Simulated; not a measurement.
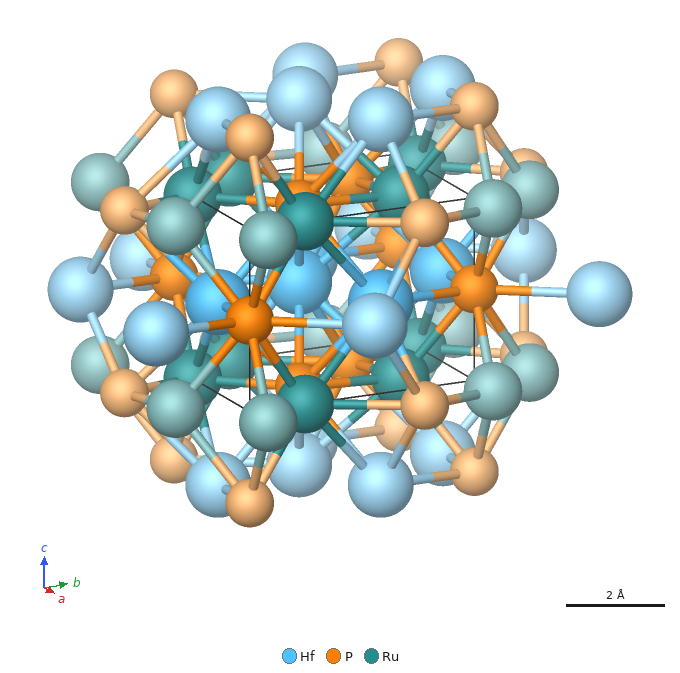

The input geometry (ball-and-stick view of the cell of the calculation, seen slightly off an axis; neighbours outside the cell are drawn fainter).

Band-structure calculation of HfRuP

The run: band-structure calculation of HfRuP (P-62m, 9 atoms in the cell). Method and program: DFT r2SCAN, scalar-relativistic, plane waves, PAW, no spin polarisation.

The structure derives from a Materials Project entry.

**Log**
```
scf.n_extra_bands = 22 over 71 filled bands (N_el = 141.0): the run solves 93 bands
Engine: dft, aarch64-unknown-linux-gnu
Pseudopotentials: kind: paw
Pseudopotential: Hf, paw, valence charge 26, recommended cutoff 500 eV (meta_gga), Hf.paw
Pseudopotential: P, paw, valence charge 5, recommended cutoff 500 eV (meta_gga), P.paw
Pseudopotential: Ru, paw, valence charge 16, recommended cutoff 500 eV (meta_gga), Ru.paw
Functional definition: r2SCAN
  parameter k0 = 0.174
  parameter k1 = 0.065
  parameter a1 = 4.9479
  exchange = r2scan_x(k0 = k0, k1 = k1, a1 = a1)
  correlation = r2scan_c
Crystal: 9 atoms, lattice volume = 133.973 Å³
Basis set: ecut = 500 eV, 3403 PW (Γ), exchange–correlation on 192×192×120 points (64 copies of the dense FFT grid, shifted against one another)
Bands: 93, of which v1, the nominal top of the filled ones, is band 71 counted from 1 (70 counted from 0)
Symmetry: 12 space group operations
Space group: P-62m (ITA 189), of the structure as read, at distance tolerance 5.1e-5 Å
k-points: 42 of 360 (time reversal used)
Non-local potential: Hf, projectors of the file, l = 0: 3, l = 1: 2, l = 2: 2, l = 3: 3
Non-local potential: P, projectors of the file, l = 0: 2, l = 1: 2, l = 2: 2
Non-local potential: Ru, projectors of the file, l = 0: 3, l = 1: 2, l = 2: 2, l = 3: 1
PAW form: soft (Blöchl's): semilocal exchange-correlation on the pseudo side does not see the compensation charge
PAW frozen core: Hf, regenerated for the run's functional (the file was generated under x = pbe(κ = 0.804, μ = 0.2195149727645171), c = pbe(β = 0.06672455060314922))
PAW frozen core: P, regenerated for the run's functional (the file was generated under x = pbe(κ = 0.804, μ = 0.2195149727645171), c = pbe(β = 0.06672455060314922))
PAW frozen core: Ru, regenerated for the run's functional (the file was generated under x = pbe(κ = 0.804, μ = 0.2195149727645171), c = pbe(β = 0.06672455060314922))
PAW one-centre angular grid: Hf, 974 points (default); XC on 160 Gauss nodes
PAW one-centre angular grid: P, 302 points (default); XC on 160 Gauss nodes
PAW one-centre angular grid: Ru, 590 points (default); XC on 160 Gauss nodes
Initial density: superposition of atomic densities (neutral atoms: chi_scale 0, normalization atom), corrected by the library's trained network
Initial wavefunctions: pseudopotential atomic-orbital guess
Functional: x = r2scan, c = r2scan; τ floored in thin density (d = 2e-4 eV/Å³)
SCF iter   1: F=—  HF=-67158.990794 eV  |F-HF|=—  |Δ(HF+E_count)|=         —  Δρ=9.97e-3  dr2=1.12e-1  dr2_τ=1.64e-1  ethr=1.77e-3  ⟨swp⟩=5.2  Hψ=13508  notcnv=0  defer=113
preconditioner: auto → Kerker (q_TF=auto, 2.752 Å⁻¹)  [metal: Δε(μ)=0.011 eV  Ē_g=16.516 eV  σ=0.100 eV  W_gap=0.06  n_scr=44 (ndim 8)  ℏωp=33.8 eV  f_vac=0.000  D(μ)=6.61/eV (n_scr^D=56)]
SCF iter   2: F=—  HF=-67159.099996 eV  |F-HF|=—  |Δ(HF+E_count)|=   1.09e-1  Δρ=5.61e-3  dr2=3.94e-2  dr2_τ=3.62e-3  ethr=7.94e-5  ⟨swp⟩=2.0  Hψ=7645  notcnv=0  defer=624
SCF iter   3: F=—  HF=-67159.099648 eV  |F-HF|=—  |Δ(HF+E_count)|=   3.48e-4  Δρ=3.53e-3  dr2=1.09e-2  dr2_τ=1.12e-3  ethr=2.80e-5  ⟨swp⟩=2.0  Hψ=5146  notcnv=0  defer=624
SCF iter   4: F=—  HF=-67159.101881 eV  |F-HF|=—  |Δ(HF+E_count)|=   2.23e-3  Δρ=1.74e-3  dr2=6.89e-3  dr2_τ=3.51e-4  ethr=7.71e-6  ⟨swp⟩=2.8  Hψ=6402  notcnv=0  defer=624
SCF iter   5: F=—  HF=-67159.101920 eV  |F-HF|=—  |Δ(HF+E_count)|=   3.88e-5  Δρ=3.92e-4  dr2=2.70e-4  dr2_τ=1.70e-5  ethr=4.89e-6  ⟨swp⟩=2.0  Hψ=3911  notcnv=0  defer=624
SCF iter   6: F=—  HF=-67159.102032 eV  |F-HF|=—  |Δ(HF+E_count)|=   1.12e-4  Δρ=1.47e-4  dr2=4.54e-5  dr2_τ=1.44e-6  ethr=1.92e-7  ⟨swp⟩=2.0  Hψ=4968  notcnv=0  defer=624
SCF iter   7: F=—  HF=-67159.102060 eV  |F-HF|=—  |Δ(HF+E_count)|=   2.82e-5  Δρ=3.56e-5  dr2=2.48e-6  dr2_τ=1.32e-7  ethr=3.22e-8  ⟨swp⟩=2.0  Hψ=5053  notcnv=0  defer=624
SCF iter   8: F=—  HF=-67159.102062 eV  |F-HF|=—  |Δ(HF+E_count)|=   1.37e-6  Δρ=9.65e-6  dr2=1.59e-7  dr2_τ=5.12e-9  ethr=1.76e-9  ⟨swp⟩=2.0  Hψ=5469  notcnv=0  defer=624
SCF iter   9: F=-67159.102062 eV  HF=-67159.102062 eV  |F-HF|=4.95e-10  |Δ(HF+E_count)|=   1.38e-7  Δρ=2.16e-6  dr2=6.71e-9  dr2_τ=5.47e-10  ethr=7.09e-11  ⟨swp⟩=13.6  Hψ=29585  notcnv=0
SCF 1 converged in 9 iterations: F = -67159.102062 eV  dr2 = 6.71e-9
  greatest PAW one-centre occupation: 0.998 electrons in one spin orbital (limit 2), on the Hf atom at site 2 (counted from 0), in its partial waves of l = 3
```

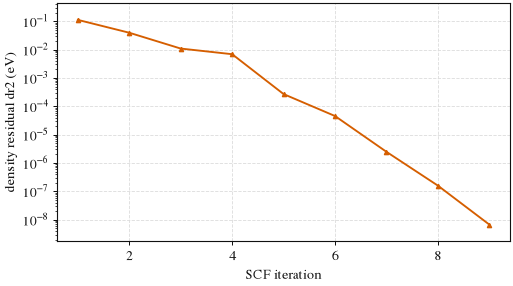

Convergence of the self-consistent field: density residual dr2 against the SCF iteration. The residual falls at every step.

```
NSCF: frozen V_eff on 129 k-points
NSCF: frozen V_eff on 96 k-points
SCF converged after 9 iterations
Free energy (F): -67159.102062 eV
Harris-Foulkes:  -67159.102062 eV  (|F-HF|=4.95e-10)
Internal energy: -67159.069024 eV  (E = F + TS)
E sigma→0 (E₀):  -67159.085543 eV
Entropy (-TS):   -0.033038 eV (-3.671 meV/atom)
Fermi energy:    21.217533 eV
--- Per-component energies (eV) ---
  E_band       = 18.525796
  E_kinetic    = 3050.096246
  E_local      = -20067.218234  (includes V_loc(G=0)·N_el)
  E_nonlocal   = -2618.598114
  E_hartree    = 8940.652277
  E_xc         = -1589.144767
  E_vxc        = -1893.403196  (∫ρ·V_xc dr)
  E_paw        = -33020.641194  (= ΣΔE_a)
  E_vpaw       = 3556.596187  (= ΣTr[D̂ρ^β])
  E_aug_tail   = 0.000278  (compensation charges beyond the density's cutoff)
  E_vtau       = 109.746497  (kinetic-family band-sum trace: ∫τ·v_τ [+ j·A + Jᵃ·Aᵃ] dr)
  E_ewald      = -21853.974689
  E_core_change = -0.240828  (= ΣΔE_core)
  E_smearing   = -0.033038  (= −TS)
  E_closure    = 0.000000  (closes the sum)
  Σ components = -67159.102062   (vs F -67159.102062, Δ=0.00e0)
--- Forces (eV/Å), atoms counted from 1 ---
  atom   1  Hf     0.00042540    -0.00073682     0.00000000
  atom   2  Hf     0.00042540     0.00073682     0.00000000
  atom   3  Hf    -0.00085081     0.00000000     0.00000000
  atom   4  P     -0.00000000    -0.00000000     0.00000000
  atom   5  P     -0.00000000     0.00000000     0.00000000
  atom   6  P      0.00000000     0.00000000     0.00000000
  atom   7  Ru     0.00176203    -0.00000000     0.00000000
  atom   8  Ru    -0.00088101    -0.00152596     0.00000000
  atom   9  Ru    -0.00088101     0.00152596     0.00000000
  max |Σ_I F_I| component: 5.04e-17 eV/Å
--- Stress (GPa, compression-positive) ---
       -0.001542      -0.000000       0.000000
       -0.000000      -0.001542       0.000000
        0.000000       0.000000       0.014607
  P = ⅓ Tr σ = 0.0038 GPa (0.038 kbar)
--- Band table (eV; the first three rows and the last of 42) ---
  k-point 0: bands = ["-53.6498", "-53.6086", "-53.6086", "-42.8343", "-42.8172", "-42.8172", "-23.2778", "-23.0463", "-23.0463", "-22.8699", "-22.8699", "-22.8300", "-22.7805", "-22.7286", "-22.7286", "-11.1260", "-10.9547", "-10.9547", "-10.9129", "-10.8688", "-10.8688", "-10.7968", "-10.7412", "-10.7412", "7.1378", "8.5778", "8.6646", "8.7144", "8.7180", "8.7180", "8.7355", "8.7355", "8.7396", "8.7396", "8.7511", "8.7511", "8.7531", "8.7540", "8.7546", "8.7546", "8.7551", "8.7551", "8.7585", "8.7585", "8.7599", "8.7623", "8.7932", "9.4819", "14.2090", "14.2090", "14.7171", "15.0208", "15.0208", "15.7677", "16.2838", "16.5281", "16.5281", "17.3914", "17.3914", "17.9927", "18.1161", "18.1161", "18.4076", "18.7458", "18.7458", "18.9529", "18.9529", "20.6983", "21.1961", "21.1986", "21.1986", "21.6668", "22.2708", "22.2708", "22.2986", "22.9457", "22.9457", "23.8911", "24.4245", "24.4245", "24.7084", "24.9301", "25.1052", "25.1052", "25.1327", "26.9753", "27.0199", "27.0199", "28.1887", "28.6072", "28.6072", "29.9904", "30.7780"]
  k-point 1: bands = ["-53.6497", "-53.6085", "-53.6085", "-42.8341", "-42.8170", "-42.8170", "-23.2775", "-23.0465", "-23.0465", "-22.8697", "-22.8697", "-22.8298", "-22.7821", "-22.7305", "-22.7305", "-11.1245", "-10.9531", "-10.9531", "-10.9239", "-10.8763", "-10.8763", "-10.7968", "-10.7407", "-10.7407", "7.2444", "8.5793", "8.6575", "8.7196", "8.7196", "8.7236", "8.7347", "8.7347", "8.7403", "8.7403", "8.7508", "8.7508", "8.7526", "8.7536", "8.7536", "8.7551", "8.7554", "8.7554", "8.7589", "8.7589", "8.7599", "8.7642", "8.8217", "9.4372", "14.3176", "14.3176", "14.6827", "15.0907", "15.0907", "15.8019", "16.0888", "16.4518", "16.4518", "17.3719", "17.3719", "17.8116", "17.8750", "17.8750", "18.4003", "18.6795", "18.6795", "19.3600", "19.3600", "20.9163", "20.9698", "21.2392", "21.2392", "21.7446", "22.1684", "22.1684", "22.4882", "23.0016", "23.0016", "23.7520", "24.1304", "24.1304", "24.1770", "25.0136", "25.2925", "25.2925", "26.0223", "26.9470", "27.2752", "27.2752", "28.5008", "28.5008", "28.7893", "30.0041", "30.0041"]
  k-point 2: bands = ["-53.6496", "-53.6084", "-53.6084", "-42.8337", "-42.8165", "-42.8165", "-23.2767", "-23.0469", "-23.0469", "-22.8690", "-22.8690", "-22.8292", "-22.7865", "-22.7356", "-22.7356", "-11.1203", "-10.9525", "-10.9487", "-10.9487", "-10.8956", "-10.8956", "-10.7968", "-10.7393", "-10.7393", "7.5426", "8.5841", "8.6470", "8.7237", "8.7237", "8.7293", "8.7329", "8.7329", "8.7420", "8.7420", "8.7482", "8.7496", "8.7496", "8.7519", "8.7519", "8.7562", "8.7562", "8.7584", "8.7598", "8.7600", "8.7600", "8.7728", "8.9069", "9.3233", "14.5861", "14.6123", "14.6123", "15.2524", "15.2524", "15.4806", "15.8897", "16.2255", "16.2255", "17.4391", "17.4391", "17.5523", "17.5523", "17.5896", "18.4464", "18.7659", "18.7659", "19.7227", "19.7227", "20.5856", "21.2378", "21.3218", "21.3218", "21.8162", "22.0095", "22.0095", "22.6832", "22.9818", "23.0579", "23.0579", "23.7532", "23.7532", "24.8592", "25.4228", "25.6843", "25.6843", "26.8563", "27.0878", "27.0878", "27.1225", "28.6240", "28.6240", "29.8875", "29.8875", "30.0374"]
  k-point 41: bands = ["-53.6490", "-53.6081", "-53.6081", "-42.8239", "-42.8239", "-42.8152", "-23.2729", "-23.0456", "-23.0456", "-22.8725", "-22.8725", "-22.8246", "-22.8021", "-22.7467", "-22.7467", "-10.9924", "-10.9924", "-10.9821", "-10.9821", "-10.9534", "-10.8819", "-10.7969", "-10.7966", "-10.7966", "8.5329", "8.5656", "8.5656", "8.7278", "8.7278", "8.7324", "8.7334", "8.7334", "8.7361", "8.7392", "8.7392", "8.7423", "8.7490", "8.7535", "8.7535", "8.7555", "8.7555", "8.7572", "8.7610", "8.7758", "8.7758", "8.9735", "9.1207", "9.1207", "13.5463", "14.1407", "14.1407", "15.5779", "15.5779", "15.7141", "16.0861", "16.0861", "16.2261", "17.9945", "18.0958", "18.1779", "18.3242", "18.3242", "18.3646", "18.3646", "18.9561", "18.9561", "19.5416", "19.5698", "19.5698", "20.0431", "20.0431", "21.8945", "22.7162", "23.6625", "23.6625", "23.8786", "23.9782", "23.9782", "24.5057", "24.5057", "25.0025", "25.5945", "25.9381", "25.9381", "26.3632", "27.1752", "27.1752", "28.1820", "28.1820", "28.2379", "28.2379", "28.3509", "29.6810"]
--- Löwdin populations: 9 sites ---
  site symbol       q [e]
     0     Hf     25.7190
     1     Hf     25.7190
     2     Hf     25.7190
     3      P      5.0268
     4      P      5.0268
     5      P      4.9276
     6     Ru     15.9960
     7     Ru     15.9960
     8     Ru     15.9960
  spilling = 0.006198 (of n_electrons = 141.000000)
--- Bader charges: 9 sites ---
  site symbol  charge [e]  shift [e]
     0     Hf      1.7077     0.0006
     1     Hf      1.7077     0.0006
     2     Hf      1.7077     0.0006
     3      P     -1.3880     0.0028
     4      P     -1.3877     0.0028
     5      P     -0.7902     0.0036
     6     Ru     -0.5191     0.0025
     7     Ru     -0.5190     0.0025
     8     Ru     -0.5191     0.0025
  estimated error of the sums over rays = 9.6e-4 e
```

**File populations.tsv**
```
# site	symbol	l	j	q
# orbitals = lowdin
# n_electrons = 141.000000
# spilling = 0.006198
0	Hf	0_5S	-	1.961961
0	Hf	0_6S	-	0.558243
0	Hf	1_5P	-	5.988223
0	Hf	2_5D	-	3.214800
0	Hf	3_4F	-	13.995742
1	Hf	0_5S	-	1.961961
1	Hf	0_6S	-	0.558243
1	Hf	1_5P	-	5.988223
1	Hf	2_5D	-	3.214800
1	Hf	3_4F	-	13.995742
2	Hf	0_5S	-	1.961961
2	Hf	0_6S	-	0.558243
2	Hf	1_5P	-	5.988223
2	Hf	2_5D	-	3.214800
2	Hf	3_4F	-	13.995742
3	P	0_3S	-	1.310802
3	P	1_3P	-	3.715984
4	P	0_3S	-	1.310802
4	P	1_3P	-	3.715984
5	P	0_3S	-	1.336567
5	P	1_3P	-	3.591064
6	Ru	0_4S	-	1.951977
6	Ru	0_5S	-	0.579245
6	Ru	1_4P	-	5.990938
6	Ru	2_4D	-	7.473821
7	Ru	0_4S	-	1.951977
7	Ru	0_5S	-	0.579245
7	Ru	1_4P	-	5.990938
7	Ru	2_4D	-	7.473821
8	Ru	0_4S	-	1.951977
8	Ru	0_5S	-	0.579245
8	Ru	1_4P	-	5.990938
8	Ru	2_4D	-	7.473821
```

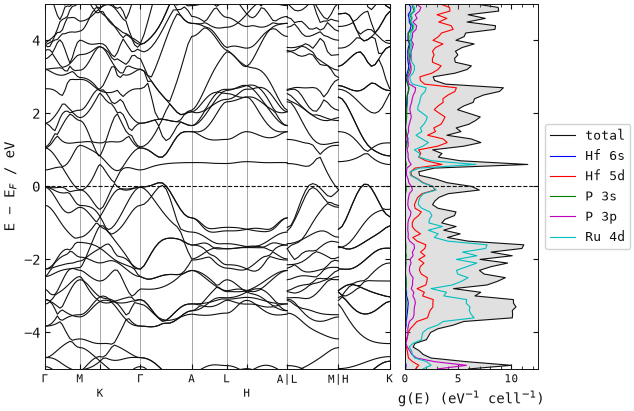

Band structure along Γ–M–K–Γ–A–L–H–A|L–M|H–K and density of states (projected on Löwdin-orthogonalised atomic shells), with energies from the Fermi level. Bands cross the Fermi level: a metal at this level of theory.

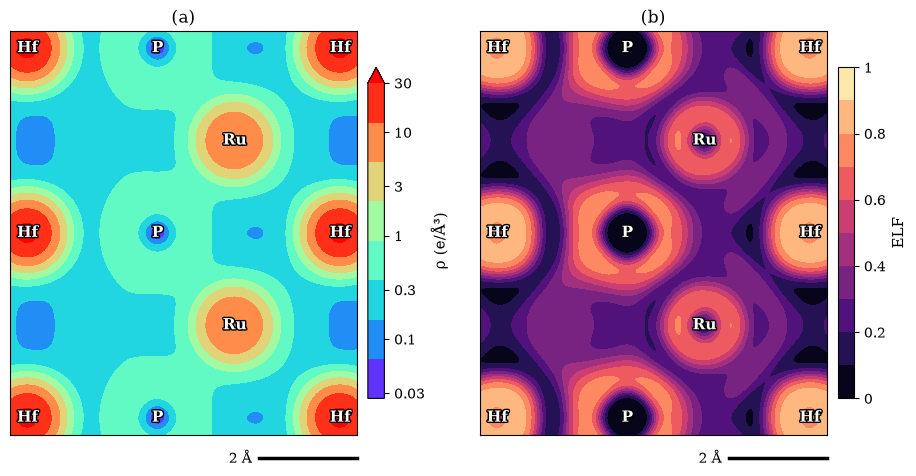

(a) valence electron density; (b) ELF on the (010) plane of the conventional cell. Atoms in the plane: Hf, P and Ru. P–Ru (2.46 Å): ρ is about 0.51 e/Å³ halfway; the ELF is about 0.35 at the midpoint. Hf–P (2.66 Å): ρ is about 0.32 e/Å³ halfway; the ELF is about 0.25 at the midpoint (no shared pair; the contact is polar). Hf–Ru (2.87 Å): ρ at the midpoint is about 0.32 e/Å³; the ELF is about 0.35 at the midpoint; no localised pair between them. Away from the nuclei the density in this plane falls to 0.13 e/Å³ at its lowest. The strong features right at Hf and Ru lie inside the PAW spheres (semicore, d or f shells) and say nothing about bonding. The plotted fields are those of the smooth pseudo-waves, so they aren't physical inside the PAW spheres.

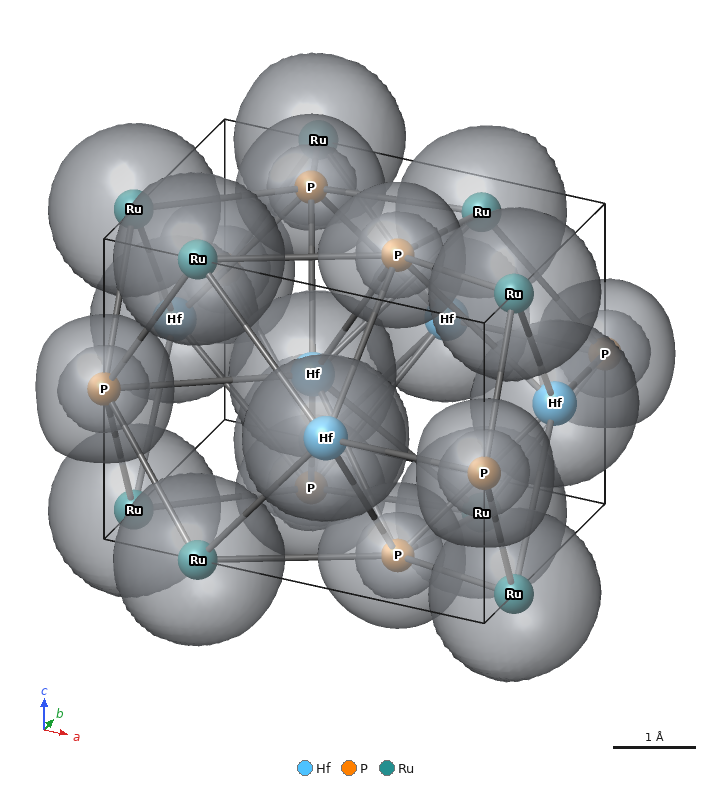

Isosurface of the valence pseudo-density at 0.6 e/Å³ (grey), seen slightly off an axis. Sticks mark near contacts. The outline is the cell set on symmetry axes. At this value the density breaks into separate islands; it holds about 80 % of the electrons treated as valence (semicore included). It is pinched off along the P–Ru (2.46 Å), Hf–P (2.66 Å) and Hf–Ru (2.87 Å) contacts. On the grid the lowest density along these lines, outside the cores, is 0.51 e/Å³ (P–Ru, 2.46 Å), 0.31 e/Å³ (Hf–P, 2.66 Å) and 0.31 e/Å³ (Hf–Ru, 2.87 Å).

The run was set up as follows.

**The input**
```yaml
crystal:
  lattice:
    - [6.3966107296, 0.0, 0.0]
    - [-3.1983053648, 5.53962739, 0.0]
    - [0.0, 0.0, 3.7808190816]
  atoms:
    - { symbol: Hf, position: [0.0, 0.5834687356, 0.5] }
    - { symbol: Hf, position: [0.4165312644, 0.4165312644, 0.5] }
    - { symbol: Hf, position: [0.5834687356, 0.0, 0.5] }
    - { symbol: P, position: [0.6666666667, 0.3333333333, 0.0] }
    - { symbol: P, position: [0.3333333333, 0.6666666667, 0.0] }
    - { symbol: P, position: [0.0, 0.0, 0.5] }
    - { symbol: Ru, position: [0.2463640014, 0.0, 0.0] }
    - { symbol: Ru, position: [0.7536359986, 0.7536359986, 0.0] }
    - { symbol: Ru, position: [0.0, 0.2463640014, 0.0] }
basis:
  ecutwfc: 500
kpoints:
  mp_grid: { grid: [6, 6, 10] }
  band_path:
    path:
      - [[0.0, 0.0, 0.0], [0.5, 0.0, 0.0], [0.33333333, 0.33333333, 0.0], [0.0, 0.0, 0.0], [0.0, 0.0, 0.5], [0.5, 0.0, 0.5], [0.33333333, 0.33333333, 0.5], [0.0, 0.0, 0.5]]
      - [[0.5, 0.0, 0.5], [0.5, 0.0, 0.0]]
      - [[0.33333333, 0.33333333, 0.5], [0.33333333, 0.33333333, 0.0]]
    npoints: 14
hamiltonian:
  xc: r2scan
scf:
  occupations: { method: gaussian, width: 0.1 }
  n_extra_bands: 22
output:
  forces: true
  stress: true
  eigenvalues: true
  populations: true
  dos: { projected: true, de: 0.02, nscf_kmesh: { grid: [9, 9, 15] } }
  bader: true
  write_density: true
  write_potential: true
  elf: true
  volumetric_format: npy
```

Run as:
```bash
dft run input.yaml --threads 2 --pin off --max-ram 5120MiB --backend cpu --events-out ev --progress --plain --runs-dir out
```

**Results in brief**

```tsv
quantity	value
outcome	converged
space group (tolerance 0.01 Å)	P-62m (189)
electrons treated	141
free energy	−67159.1021 eV
Fermi energy	21.218 eV
gap on the k-point mesh	none (metallic)
pressure	0.00 GPa
largest force (length of the vector)	0.002 eV/Å
hardware	2 threads of Arm Neoverse V1, 24 GiB of memory available, shared host
wall time	6.2 min (CPU time 12 min)
peak memory	1.6 GiB
```

Spin–orbit coupling is left out, which matters for Hf.
